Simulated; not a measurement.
# Geometry relaxation of RuSi20C20O4 (part 4 of 4)

RuSi20C20O4 (slab, 45 atoms in the cell); DFT PBE, scalar-relativistic, plane waves, PAW, no spin polarisation; cutoff 420 eV, 3×2×1 k-mesh, Gaussian smearing of 0.05 eV. The structure derives from an entry of the Crystallography Open Database. The input holds or restrains some coordinates. It belongs to a series of runs on one base structure; here: 1 RuO4 a cell, donor, over a hollow C-Si-C site.

**Trajectory as extended XYZ (Å, eV, eV/Å), 5 of the 29 frames kept, from step=1 to step=29**
```
45
Lattice="6.1939 0.0000 0.0000 0.0000 8.7595 0.0000 0.0000 0.0000 26.4739" Properties=species:S:1:pos:R:3:forces:R:3 step=1 energy=-25862.13817
Si    1.5485    6.5696    8.0000    0.0038  -2.9293   1.6530
Si    1.5485    2.1899    8.0000    0.0078  -2.8841   1.6368
Si    4.6454    6.5696    8.0000   -0.0025  -2.9298   1.6538
Si    4.6454    2.1899    8.0000    0.0066  -2.8861   1.6394
C     3.0969    1.0949    8.0000   -0.0113   1.8855  -0.4172
C     3.0969    5.4747    8.0000    0.0043   1.8849  -0.4245
C     0.0000    1.0949    8.0000   -0.0117   1.8831  -0.4168
C     0.0000    5.4747    8.0000   -0.0019   1.8835  -0.4211
Si    3.0969    4.3797    9.5485   -0.0193   0.2813  -0.9004
Si    3.0969    0.0000    9.5485    0.0060   0.2755  -0.8763
Si    0.0000    4.3797    9.5485    0.0076   0.2791  -0.9021
Si    0.0000    0.0000    9.5485    0.0029   0.2744  -0.8783
C     4.6454    7.6645    9.5485   -0.0046   0.7206  -0.3346
C     4.6454    3.2848    9.5485    0.0062   0.7168  -0.3417
C     1.5485    7.6645    9.5485   -0.0071   0.7311  -0.3482
C     1.5485    3.2848    9.5485    0.0035   0.7158  -0.3754
Si    4.6454    2.1526   11.0782   -0.0059   0.0113  -0.0058
Si    4.6454    6.5323   11.0782    0.0020   0.0055  -0.0109
Si    1.5485    2.1526   11.0782   -0.0008   0.0944   0.0170
Si    1.5485    6.5323   11.0782    0.0041   0.0166  -0.0479
C     0.0000    5.4476   11.1090   -0.0163   0.0293   0.0916
C     0.0000    1.0679   11.1090    0.0175  -0.0229  -0.0079
C     3.0969    5.4476   11.1090   -0.0353   0.0263   0.0826
C     3.0969    1.0679   11.1090    0.0167  -0.0241  -0.0145
Si    0.0000   -0.0153   12.7007   -0.0198   0.0655   0.0982
Si    0.0000    4.3644   12.7007   -0.0578  -0.1582  -0.2032
Si    3.0969   -0.0153   12.7007    0.0199   0.0756   0.0840
Si    3.0969    4.3644   12.7007    0.0702  -0.1492  -0.2276
C     1.5485    3.2922   12.6534    0.0084  -0.0542  -0.1963
C     1.5485    7.6720   12.6534    0.0015  -0.1439   0.0272
C     4.6454    3.2922   12.6534    0.0036   0.0865   0.0334
C     4.6454    7.6720   12.6534   -0.0141   0.0188   0.0043
Si    1.5485    6.3317   13.9400   -0.0899   0.6698  -0.2914
Si    1.5485    1.9520   13.9400    0.0023   0.4184   0.3704
Si    4.6454    6.3317   13.9400    0.0001   0.1764  -0.0164
Si    4.6454    1.9520   13.9400    0.0162  -0.0800   0.1338
C     3.0969    1.1036   14.1934   -0.0113  -0.0603  -0.1452
C     3.0969    5.4833   14.1934    0.7097   0.4552  -0.6650
C     0.0000    1.1036   14.1934   -0.0398  -0.0465  -0.1682
C     0.0000    5.4833   14.1934   -0.5245   0.5035  -0.7087
Ru    1.5485    4.3062   17.0834   -0.4380  -0.7018   2.6003
O     1.5485    4.3062   15.3734   -0.0197  -1.3962   0.2881
O     0.6558    2.9637   17.6534    0.2577   0.1228  -0.2320
O     0.8322    5.7505   17.6534    0.1102   0.0937  -0.5408
O     3.1574    4.2043   17.6534    0.0429   0.0675  -0.2948
45
Lattice="6.1939 0.0000 0.0000 0.0000 8.7595 0.0000 0.0000 0.0000 26.4739" Properties=species:S:1:pos:R:3:forces:R:3 step=8 energy=-25864.24387
Si    1.5485    6.5696    8.0000    0.0553  -2.9330   1.6842
Si    1.5485    2.1899    8.0000    0.0064  -2.7391   1.7117
Si    4.6454    6.5696    8.0000   -0.0375  -2.9203   1.6919
Si    4.6454    2.1899    8.0000   -0.0304  -2.7551   1.6674
C     3.0969    1.0949    8.0000    0.0316   1.8821  -0.3955
C     3.0969    5.4747    8.0000   -0.0108   1.9439  -0.4887
C     0.0000    1.0949    8.0000    0.0306   1.8861  -0.3927
C     0.0000    5.4747    8.0000   -0.0386   1.9109  -0.4357
Si    3.0969    4.3797    9.5485   -0.0499   0.1499  -0.8823
Si    3.0969    0.0000    9.5485   -0.0114   0.2200  -0.7923
Si    0.0000    4.3797    9.5485    0.0239   0.1264  -0.9244
Si    0.0000    0.0000    9.5485    0.0147   0.2028  -0.8120
C     4.6454    7.6645    9.5485   -0.0026   0.7154  -0.4638
C     4.6454    3.2848    9.5485   -0.0004   0.7311  -0.3783
C     1.5485    7.6645    9.5485   -0.0010   0.7060  -0.4535
C     1.5485    3.2848    9.5485   -0.0091   0.6778  -0.4391
Si    4.6441    2.1595   11.0884   -0.0025  -0.0629  -0.0375
Si    4.6402    6.5227   11.0711   -0.0191   0.0316   0.0268
Si    1.5491    2.1682   11.1104   -0.0115  -0.0648  -0.2138
Si    1.5503    6.5218   11.0724    0.0111   0.0135  -0.0378
C    -0.0032    5.4462   11.1029    0.0197  -0.0252   0.0825
C     0.0007    1.0776   11.0953   -0.0056  -0.0025  -0.0014
C     3.0967    5.4395   11.1061   -0.0263  -0.0414   0.0041
C     3.0942    1.0773   11.0984   -0.0008   0.0031  -0.0048
Si   -0.0024   -0.0321   12.6681   -0.0595   0.0749   0.0304
Si    0.0126    4.3357   12.6865   -0.0778   0.0202  -0.0008
Si    3.0869   -0.0176   12.6828    0.0868   0.0369  -0.0109
Si    3.0817    4.3463   12.7028    0.0817   0.0541   0.0437
C     1.5456    3.2679   12.6583    0.0204  -0.0182  -0.0946
C     1.5470    7.6663   12.6222   -0.0056  -0.0434  -0.0052
C     4.6428    3.2885   12.6719   -0.0033  -0.0444  -0.0045
C     4.6391    7.6690   12.6223    0.0120  -0.0898  -0.0387
Si    1.5682    6.3647   13.9370    0.0215  -0.0172   0.0070
Si    1.5236    2.0414   14.1303    0.0780   0.2799   0.3365
Si    4.6291    6.3574   13.9280   -0.0515   0.0565  -0.0605
Si    4.6320    1.9146   13.9467   -0.0129  -0.1188   0.0158
C     3.0716    1.0835   14.1485    0.0905   0.0106  -0.0336
C     3.1006    5.4945   14.1826   -0.0014   0.0371  -0.0038
C    -0.0072    1.0665   14.1257   -0.0866   0.0491   0.0039
C     0.0035    5.5236   14.1376    0.1073  -0.0309   0.1235
Ru    1.5566    3.8062   17.1492   -0.0408  -0.2748  -0.6398
O     1.4270    3.0495   15.4859   -0.0950   0.1916   0.4601
O     0.6585    2.8696   18.2478    0.0230   0.0919   0.0655
O     0.8158    5.3237   16.8439   -0.1206   0.0668  -0.0200
O     3.1863    3.9951   17.5880    0.0980   0.0120   0.1092
45
Lattice="6.1939 0.0000 0.0000 0.0000 8.7595 0.0000 0.0000 0.0000 26.4739" Properties=species:S:1:pos:R:3:forces:R:3 step=15 energy=-25864.63672
Si    1.5485    6.5696    8.0000    0.0779  -2.9916   1.6621
Si    1.5485    2.1899    8.0000    0.0051  -2.7889   1.6591
Si    4.6454    6.5696    8.0000   -0.0663  -2.9660   1.6834
Si    4.6454    2.1899    8.0000    0.0055  -2.7846   1.6064
C     3.0969    1.0949    8.0000   -0.0050   1.8692  -0.3674
C     3.0969    5.4747    8.0000   -0.0012   1.9276  -0.4700
C     0.0000    1.0949    8.0000    0.0060   1.8678  -0.3912
C     0.0000    5.4747    8.0000   -0.0169   1.8277  -0.3242
Si    3.0969    4.3797    9.5485   -0.0292   0.2440  -0.9509
Si    3.0969    0.0000    9.5485    0.0306   0.3059  -0.8368
Si    0.0000    4.3797    9.5485    0.0250   0.2738  -0.8387
Si    0.0000    0.0000    9.5485    0.0247   0.2958  -0.8838
C     4.6454    7.6645    9.5485   -0.0002   0.7115  -0.3855
C     4.6454    3.2848    9.5485    0.0336   0.7832  -0.2238
C     1.5485    7.6645    9.5485    0.0019   0.7136  -0.4101
C     1.5485    3.2848    9.5485    0.0146   0.7330  -0.3593
Si    4.6518    2.1599   11.0874    0.0020  -0.0025  -0.0129
Si    4.6385    6.5314   11.0724    0.0050  -0.0162   0.0021
Si    1.5568    2.1682   11.1034    0.0017   0.0054  -0.0276
Si    1.5597    6.5280   11.0684   -0.0094  -0.0229  -0.0155
C    -0.0002    5.4544   11.1412   -0.0049  -0.0046   0.0666
C     0.0078    1.0825   11.0926    0.0023   0.0006   0.0072
C     3.1007    5.4398   11.1138   -0.0070  -0.0027   0.0017
C     3.1040    1.0821   11.0983    0.0107  -0.0012   0.0085
Si    0.0085   -0.0026   12.6686   -0.0171   0.0184  -0.0074
Si    0.0242    4.3073   12.6873    0.0106  -0.0371  -0.0864
Si    3.0959    0.0225   12.6920    0.0253   0.0117   0.0001
Si    3.0963    4.3503   12.7037   -0.0068  -0.0100  -0.0215
C     1.5621    3.2645   12.6672    0.0122   0.0104   0.0067
C     1.5617    7.6960   12.6014    0.0046   0.0082   0.0025
C     4.6511    3.2804   12.6960   -0.0020  -0.0048   0.0263
C     4.6553    7.6823   12.6201   -0.0141  -0.0393  -0.0234
Si    1.6296    6.4521   13.9337    0.1514   0.1513  -0.3229
Si    1.5073    2.0947   14.2099    0.0079  -0.1034   0.0072
Si    4.6208    6.4117   13.9413   -0.1202   0.1430  -0.1895
Si    4.6306    1.8945   13.9755    0.0088  -0.0189   0.0056
C     3.0544    1.1007   14.1814    0.0187  -0.0216   0.0001
C     3.1194    5.5164   14.1865   -0.0256  -0.0051   0.0664
C    -0.0035    1.0612   14.1387   -0.0234  -0.0184   0.0102
C     0.0523    5.5588   14.1845    0.2353   0.0737   0.7120
Ru    1.3217    4.3667   16.8621    0.1216  -0.2713   0.3628
O     1.2328    3.0437   15.5300    0.0071   0.0942   0.0062
O     0.2564    3.8971   18.0885    0.0202   0.0143  -0.1187
O     0.4330    5.5924   15.7306   -0.4021   0.0607  -0.5882
O     2.8751    4.9253   17.2268   -0.1181  -0.0341  -0.0477
45
Lattice="6.1939 0.0000 0.0000 0.0000 8.7595 0.0000 0.0000 0.0000 26.4739" Properties=species:S:1:pos:R:3:forces:R:3 step=22 energy=-25865.08645
Si    1.5485    6.5696    8.0000    0.0714  -2.9891   1.6412
Si    1.5485    2.1899    8.0000   -0.0038  -2.8205   1.6448
Si    4.6454    6.5696    8.0000   -0.0531  -2.9707   1.6429
Si    4.6454    2.1899    8.0000    0.0038  -2.8267   1.5964
C     3.0969    1.0949    8.0000    0.0025   1.8660  -0.3594
C     3.0969    5.4747    8.0000   -0.0039   1.9209  -0.4466
C     0.0000    1.0949    8.0000    0.0132   1.8558  -0.3824
C     0.0000    5.4747    8.0000   -0.0322   1.8190  -0.3159
Si    3.0969    4.3797    9.5485   -0.0272   0.2502  -0.9410
Si    3.0969    0.0000    9.5485    0.0068   0.3579  -0.8948
Si    0.0000    4.3797    9.5485    0.0221   0.2454  -0.9163
Si    0.0000    0.0000    9.5485    0.0101   0.3748  -0.8611
C     4.6454    7.6645    9.5485    0.0115   0.7353  -0.4714
C     4.6454    3.2848    9.5485   -0.0019   0.7520  -0.1278
C     1.5485    7.6645    9.5485   -0.0052   0.6943  -0.3786
C     1.5485    3.2848    9.5485    0.0014   0.7594  -0.4273
Si    4.6484    2.1620   11.0942    0.0029   0.0099  -0.0013
Si    4.6377    6.5281   11.0570   -0.0027  -0.0046   0.0229
Si    1.5516    2.1724   11.0968   -0.0103   0.0031   0.0013
Si    1.5554    6.5246   11.0632   -0.0040  -0.0035   0.0132
C    -0.0030    5.4543   11.1373   -0.0028   0.0192   0.0002
C     0.0049    1.0846   11.0983   -0.0037  -0.0027  -0.0079
C     3.1004    5.4406   11.1163    0.0023  -0.0050   0.0103
C     3.0951    1.0789   11.1021   -0.0044   0.0042  -0.0244
Si    0.0024    0.0088   12.6792   -0.0048  -0.0026  -0.0039
Si    0.0212    4.3280   12.6751   -0.0197   0.0142   0.0280
Si    3.0814    0.0009   12.6806   -0.0010  -0.0028  -0.0061
Si    3.0858    4.3588   12.7147    0.0190  -0.0073   0.0126
C     1.5574    3.2713   12.6580   -0.0242  -0.0157  -0.0141
C     1.5278    7.6622   12.6089    0.0012   0.0096  -0.0005
C     4.6468    3.2937   12.7209    0.0139   0.0047  -0.0223
C     4.6521    7.6863   12.5903   -0.0017   0.0082  -0.0050
Si    1.6090    6.4377   13.9666   -0.0035  -0.0095  -0.0313
Si    1.5344    2.0787   14.1915   -0.0952   0.2560   0.2362
Si    4.5807    6.4515   13.9176    0.0474  -0.0203   0.0203
Si    4.6336    1.8866   13.9822    0.0128   0.0073   0.0308
C     3.0673    1.0688   14.1605   -0.0267  -0.0076   0.0113
C     3.1041    5.5248   14.2062   -0.0215   0.0318  -0.0009
C     0.0064    1.0707   14.1622   -0.0109  -0.0215  -0.0408
C    -0.0085    5.5875   14.3825   -0.0572   0.0896  -0.1542
Ru    0.7481    4.1056   16.9215    0.3613  -0.9011  -0.5392
O     1.5136    3.1683   15.4330   -0.0540   0.3209   0.7084
O    -0.2888    2.9946   17.6771    0.1370   0.2564  -0.0469
O    -0.2819    5.1389   15.6918    0.0181   0.0743  -0.0372
O     1.8681    5.1026   17.7088   -0.2765  -0.1301  -0.1609
45
Lattice="6.1939 0.0000 0.0000 0.0000 8.7595 0.0000 0.0000 0.0000 26.4739" Properties=species:S:1:pos:R:3:forces:R:3 step=29 energy=-25865.25216
Si    1.5485    6.5696    8.0000    0.0619  -2.9973   1.6237
Si    1.5485    2.1899    8.0000   -0.0075  -2.8256   1.6456
Si    4.6454    6.5696    8.0000   -0.0461  -2.9836   1.6168
Si    4.6454    2.1899    8.0000   -0.0064  -2.8340   1.5778
C     3.0969    1.0949    8.0000    0.0176   1.8648  -0.3585
C     3.0969    5.4747    8.0000   -0.0017   1.9142  -0.4284
C     0.0000    1.0949    8.0000    0.0193   1.8497  -0.3678
C     0.0000    5.4747    8.0000   -0.0314   1.8302  -0.3312
Si    3.0969    4.3797    9.5485   -0.0274   0.2533  -0.9392
Si    3.0969    0.0000    9.5485   -0.0291   0.3818  -0.9433
Si    0.0000    4.3797    9.5485    0.0352   0.2252  -1.0301
Si    0.0000    0.0000    9.5485    0.0185   0.4052  -0.8668
C     4.6454    7.6645    9.5485    0.0086   0.7316  -0.4482
C     4.6454    3.2848    9.5485   -0.0106   0.7534  -0.1260
C     1.5485    7.6645    9.5485    0.0062   0.6861  -0.3582
C     1.5485    3.2848    9.5485   -0.0087   0.7433  -0.2626
Si    4.6439    2.1626   11.0936    0.0023   0.0025   0.0023
Si    4.6395    6.5255   11.0553    0.0013  -0.0027  -0.0006
Si    1.5477    2.1755   11.1086   -0.0009   0.0060   0.0019
Si    1.5566    6.5234   11.0616   -0.0005  -0.0030  -0.0018
C    -0.0006    5.4536   11.1264    0.0011   0.0026  -0.0012
C     0.0015    1.0867   11.0989    0.0015  -0.0022  -0.0030
C     3.1011    5.4375   11.1210    0.0011   0.0013   0.0010
C     3.0907    1.0805   11.0993   -0.0040  -0.0023  -0.0016
Si    0.0067    0.0121   12.6777   -0.0001  -0.0004   0.0019
Si    0.0157    4.3295   12.6521   -0.0050  -0.0004  -0.0056
Si    3.0879   -0.0074   12.6684    0.0025  -0.0039   0.0070
Si    3.0867    4.3587   12.7241    0.0022   0.0016  -0.0045
C     1.5527    3.2736   12.6932   -0.0005  -0.0040   0.0070
C     1.5277    7.6610   12.6081   -0.0025   0.0012  -0.0002
C     4.6460    3.2905   12.7183   -0.0020  -0.0048  -0.0003
C     4.6572    7.6839   12.5861    0.0014  -0.0009  -0.0057
Si    1.5991    6.4315   13.9626    0.0005  -0.0045   0.0000
Si    1.5713    2.0593   14.2192   -0.0092  -0.0061  -0.0106
Si    4.5728    6.4516   13.9151    0.0011  -0.0020  -0.0042
Si    4.6497    1.8857   13.9907   -0.0019   0.0036   0.0012
C     3.0951    1.0470   14.1464    0.0058  -0.0024  -0.0046
C     3.0956    5.5272   14.2163   -0.0043   0.0039   0.0005
C     0.0265    1.0756   14.1624    0.0039   0.0053   0.0013
C    -0.0200    5.5458   14.3130    0.0053   0.0056  -0.0032
Ru    0.5752    3.8317   16.8129   -0.0063  -0.0198   0.0261
O     1.7404    2.9064   15.6457    0.0045   0.0198   0.0138
O    -0.5687    2.6710   17.2797    0.0147   0.0213  -0.0060
O    -0.3201    4.9512   15.5525   -0.0025  -0.0045  -0.0099
O     1.4754    4.8641   17.8007   -0.0078  -0.0090  -0.0048
```

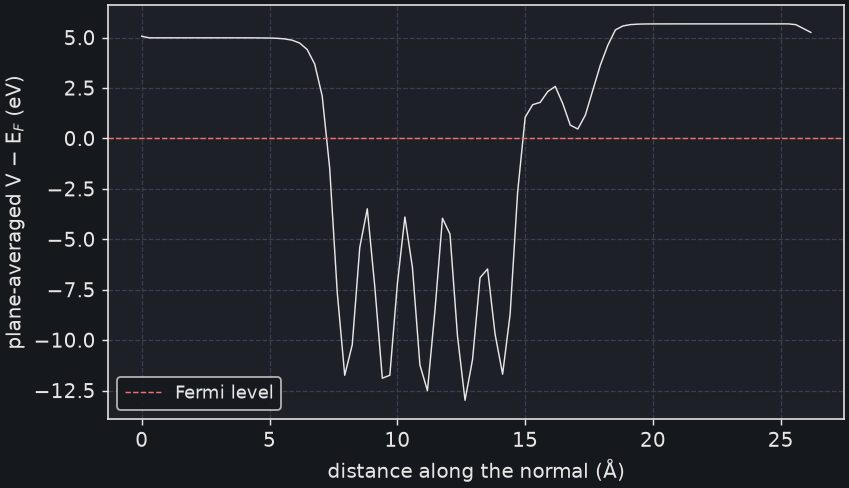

**Figure 1.** Plane average of the electrostatic potential energy of an electron across the cell, from the Fermi level. The vacuum level lies 5.68 eV above the Fermi level on the upper side and 4.99 eV on the lower.

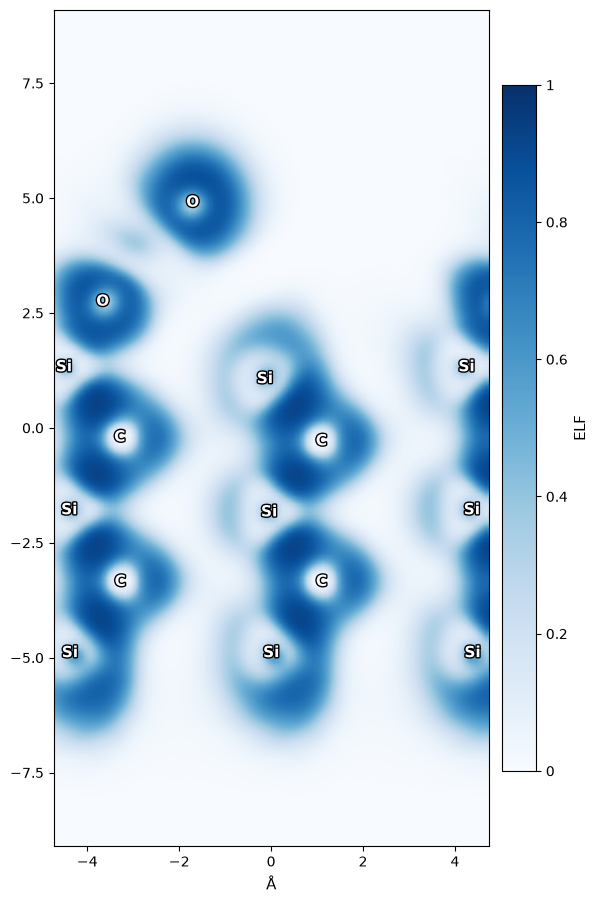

**Figure 2.** Electron localisation function on the (100) plane of the calculation cell, a cut from vacuum to vacuum. Si–C (1.83 Å): the ELF peaks at about 0.90 between the atoms (a covalent bond). The fields are those of the smooth PAW valence density.

Time and hardware: the PBE relaxation behind this (45 atoms in its input) took 14 min on 4 threads of Intel Xeon Platinum 8375C (Ice Lake), with a peak memory of 3.4 GiB. Launch command: `dft run input.yaml --threads 4 --pin off --max-ram 12288MiB --backend cpu --events-out ev --progress --plain --runs-dir out`. The host was shared, and the program was a development build.
